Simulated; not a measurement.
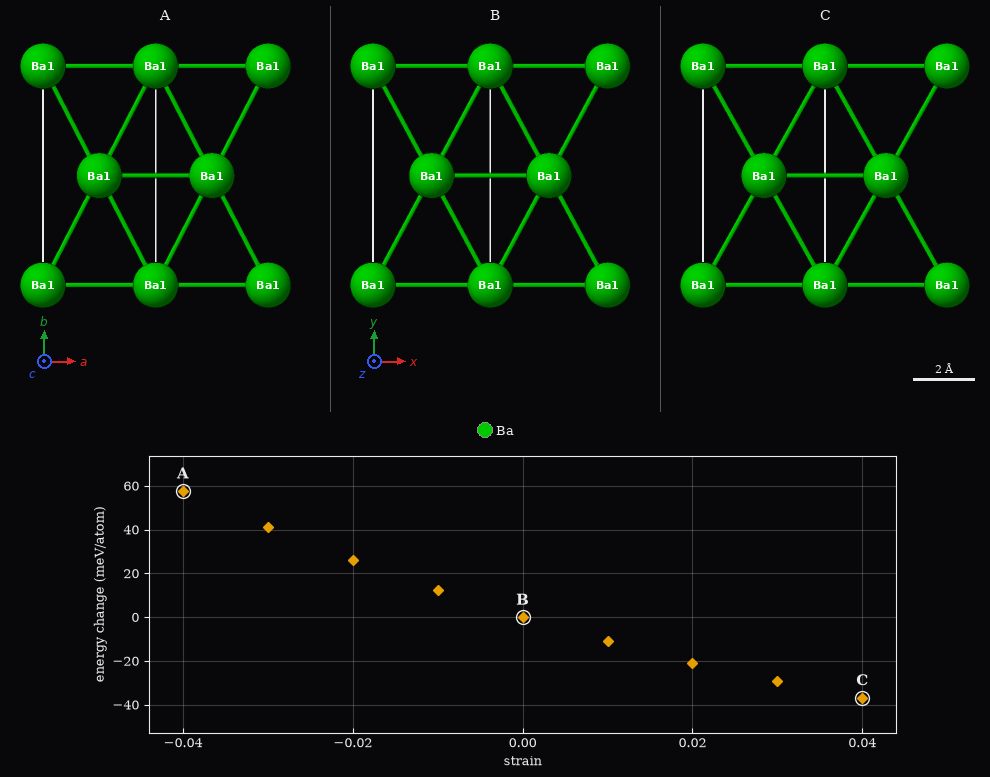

Solid Ba (Cmmm): the cell is strained along x alone, with the atoms kept at their fractional coordinates. x, y and z are the Cartesian axes of the input. The lettered frames are marked on the plot. Style: ball-and-stick. Shown: the conventional cell (2 times the calculation's cell), repeated 2 × 1 × 1 with one cell outlined, along the c axis. Lengths and directions refer to the drawn axes.

Theory: DFT PBE+D3(BJ), scalar-relativistic, plane waves, PAW. Settings: plane-wave cutoff 420 eV; k-point mesh 14 × 14 × 8; occupations gaussian; smearing width 0.15 eV; no spin polarisation. Energies (free energies at the smearing named) are counted from the cell as listed in its source, which wasn't relaxed.

### Describe the profile.

Of the computed points the lowest is at the strain 0.04, −36.8 meV/atom. The energy is still falling at the end of the range, so the minimum along this coordinate lies there or beyond. At the ends of the scan the energy is 57.7 meV/atom (−0.04) and −36.8 meV/atom (0.04). The curvature at zero strain, (1/V) d²E/dε², is about 26 GPa; it is C₁₁ with clamped ions. The distortion keeps the space group Cmmm. At the strain −0.04 the cell of the drawing goes a 3.910 → 3.754 Å.

The computed points:

```
strain  energy change (meV/atom)
−0.040                      57.7
−0.030                      41.2
−0.020                      26.1
−0.010                      12.3
 0.000                       0.0
 0.010                     −11.0
 0.020                     −20.8
 0.030                     −29.4
 0.040                     −36.8
```

Cost: 9 of the runs behind this (PBE+D3(BJ) single point) took 9.5 to 10 s of wall time each (median 9.8 s), on one thread (processor not recorded). The program was a development build.
